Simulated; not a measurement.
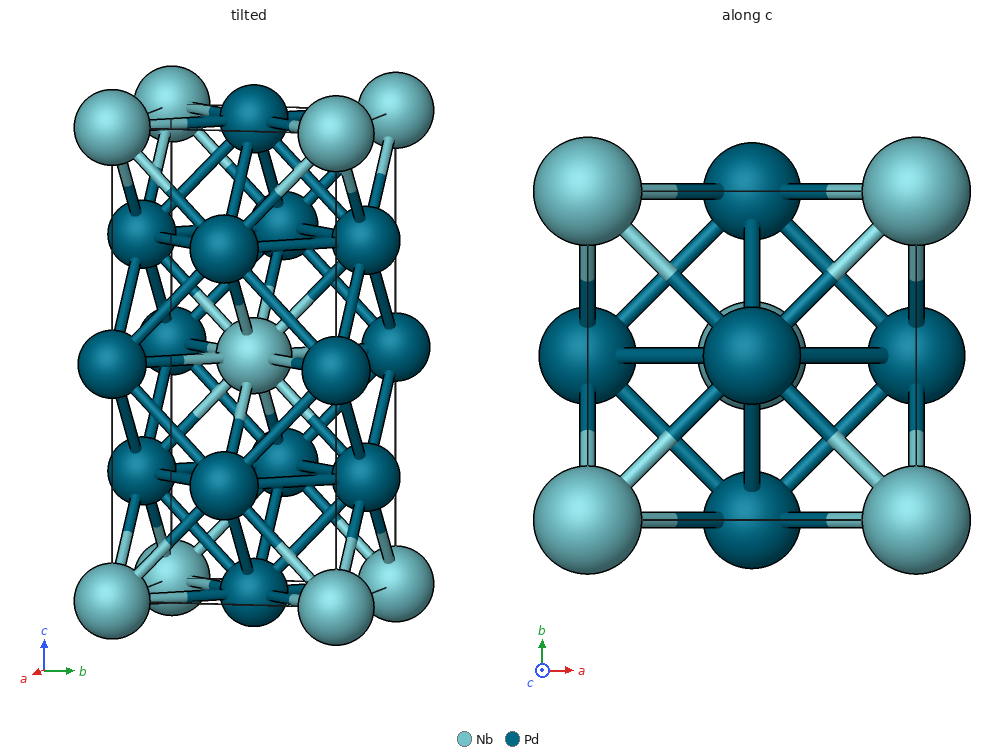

Crystal structure, ball-and-stick style, seen slightly off an axis and along the c axis. Thin lines show the conventional unit cell, with boundary atoms drawn in all their periodic places. Cell: a = 3.88 Å, b = 3.88 Å, c = 7.97 Å, α = 90.00°, β = 90.00°, γ = 90.00°.

Source of the structure: a structure as deposited in the Crystallography Open Database. Earlier steps of the study, as a rule a relaxation of our own, may have changed the cell and positions, so they can lie some per cent off the listed ones. It went into a calculation with the program.

Caption:

Answer. Formula: NbPd$_{3}$. The symmetry is that of I4/mmm (No. 139), on a body-centred tetragonal lattice. In the cell are 2 Nb, 6 Pd, which makes 2 formula units. Nb bonds to twelve Pd in a cuboctahedral arrangement at about 2.7 Å. Pd is linked to eight Pd and four Nb in a cuboctahedral arrangement (about 2.8 Å to Pd, 2.8 Å to Nb). The bonds build a three-dimensional framework.

All computed values are from DFT PBEsol, scalar-relativistic, plane waves, PAW. Settings: wavefunction cutoff 420 eV, k-points about 0.14 Å⁻¹ apart, Gaussian smearing of 0.1 eV, no spin polarisation.

Classify it as metallic or gapped, with the value.

Answer. No gap: in this calculation bands cross the Fermi level.

Give the Bader charge of each element.

Answer. Nb +1.40 e; Pd -0.49 to -0.46 e.

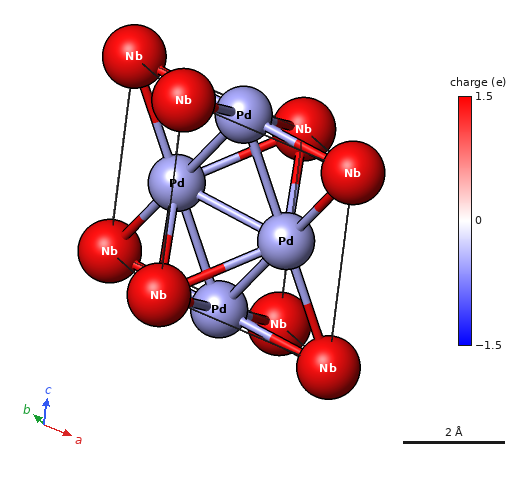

The atoms coloured by those charges. The run's cell of 4 atoms is drawn in a reduced setting, so axes and origin can differ from the first picture.

Can this geometry be taken as optimised?

Answer. Yes. All forces vanish to within 0.01 eV/Å. The pressure is 0.0 GPa, close to zero.

A run of the PBEsol single point behind this (4 atoms in its input) took 3.4 min of wall time on one thread of Arm Neoverse V1, with a peak memory of 1.6 GiB. Launch command: `dft run input.yaml --threads 1 --pin off --max-ram 2560MiB --backend cpu --events-out ev --progress --plain --runs-dir out`. The host was shared with other jobs. The program was a development build.
